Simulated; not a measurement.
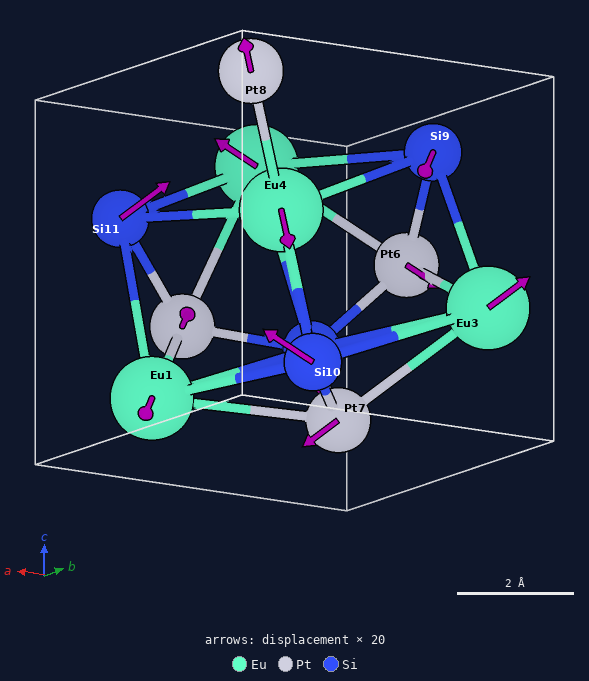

This is a relaxation of crystalline EuSiPt (set up in P2_13). The starting structure is drawn; purple arrows show the displacements (the part carried along by the change of the cell is left out), 20 times their true length.

The picture is a ball-and-stick view of the cell of the calculation, seen from a free direction.

Theory: DFT PBEsol, scalar-relativistic, plane waves, PAW. (plane-wave cutoff 420 eV; k-point mesh 6 × 6 × 6; occupations gaussian; smearing width 0.05 eV; collinear spin; cell and atoms relaxed; force threshold 0.005 eV/Å; at most 80 steps)

Question: What did the optimiser do to the structure, and how much energy did it gain?

Answer: The largest moves relative to the cell, 0.055 Å, are those of Si atoms. Largest moves by element: Si 0.055 Å, Eu 0.046 Å, Pt 0.040 Å. Cell: a = b = c 6.448 → 6.352 Å (−1.5 %). Volume −4.4 %. Some distances before and after: Eu–Si 3.283 → 3.184 Å, Eu–Pt 3.262 → 3.196 Å, Eu–Si 3.245 → 3.205 Å, Eu–Pt 3.229 → 3.267 Å. The space group stays P2_13 (No. 198). After 5 accepted moves (6 points after the start) the energy has fallen by 0.152 eV per cell of the calculation. The largest force component goes from 0.031 to 0.0007 eV/Å. The pressure goes from −3.68 to 0.00 GPa. The SCF was repeated once at an unchanged geometry on a basis and grid sized afresh for the cell, which shifted the energy by 5.0 meV per cell of the calculation at most.

Limits of the set-up: 4f states are treated without a Hubbard U.

The PBEsol cell relaxation behind this (12 atoms in its input) needed 4 min on 8 threads of Arm Neoverse V1, with a peak memory of 2.1 GiB. The command was `dft run input.yaml --threads 8 --pin off --max-ram 14336MiB --backend cpu --events-out ev --progress --plain --runs-dir out`. The host was shared, and the program was a development build.
